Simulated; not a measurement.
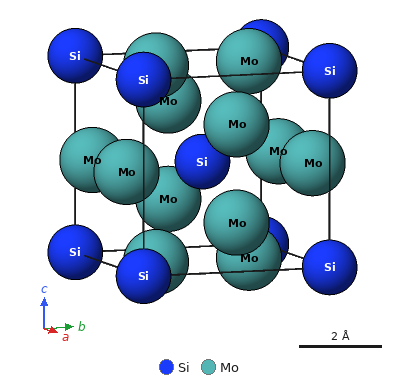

We look at a spheres-only model of the crystal slightly off an axis. The edges of the simulation cell are marked.

The run was set up as follows:
```yaml
crystal:
  lattice:
    - [4.8615851677, 0.0, 0.0]
    - [0.0, 4.8615851677, 0.0]
    - [0.0, 0.0, 4.8615851677]
  atoms:
    - { symbol: Si, position: [0.0, 0.0, 0.0] }
    - { symbol: Si, position: [0.5, 0.5, 0.5] }
    - { symbol: Mo, position: [0.25, 0.0, 0.5] }
    - { symbol: Mo, position: [0.5, 0.75, 0.0] }
    - { symbol: Mo, position: [0.75, 0.0, 0.5] }
    - { symbol: Mo, position: [0.5, 0.25, 0.0] }
    - { symbol: Mo, position: [0.0, 0.5, 0.75] }
    - { symbol: Mo, position: [0.0, 0.5, 0.25] }
basis:
  ecutwfc: 420
kpoints:
  mp_grid: { grid: [8, 8, 8] }
  band_path:
    path:
      - [[0.0, 0.0, 0.0], [0.0, 0.5, 0.0], [0.5, 0.5, 0.0], [0.0, 0.0, 0.0], [0.5, 0.5, 0.5], [0.0, 0.5, 0.0]]
      - [[0.5, 0.5, 0.5], [0.5, 0.5, 0.0]]
    npoints: 14
hamiltonian:
  xc: pbesol
scf:
  occupations: { method: gaussian, width: 0.1 }
  n_extra_bands: 20
output:
  forces: true
  stress: true
  eigenvalues: true
  populations: true
  dos: { projected: true, de: 0.02, nscf_kmesh: { grid: [12, 12, 12] } }
  bader: true
  write_density: true
  write_potential: true
  elf: true
  volumetric_format: npy
```
Run as:
```sh
dft run input.yaml --threads 2 --pin off --max-ram 5120MiB --backend cpu --events-out ev --progress --plain --runs-dir out
```

Computational set-up: unnamed code, DFT PBEsol, scalar-relativistic, plane waves, PAW, a basis cut at 420 eV, k-points on an 8×8×8 grid, Gaussian smearing of 0.1 eV, no spin polarisation.

**How are the electrons shared out in a Bader analysis?**

Si -0.43 e; Mo +0.14 e.

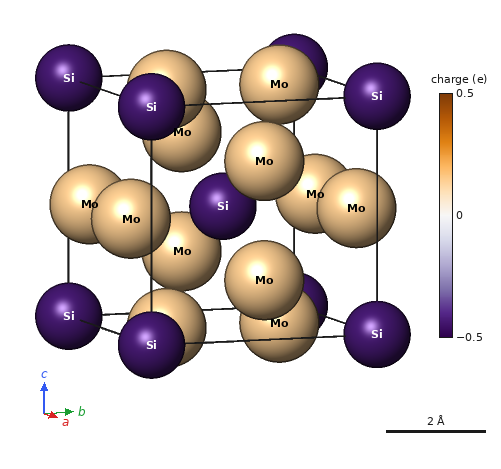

The atoms coloured by those charges.

The initial geometry was a structure as deposited in the Crystallography Open Database. Earlier steps of the study may have refined or changed the cell and positions. The program was used for an electronic-structure calculation on it.

Timing: the PBEsol single point behind this (8 atoms in its input) needed 86 s on 2 threads of Intel Xeon Platinum 8259CL (Skylake/Cascade Lake), with a peak memory of 0.72 GiB. The host was shared, and the program was a development build.
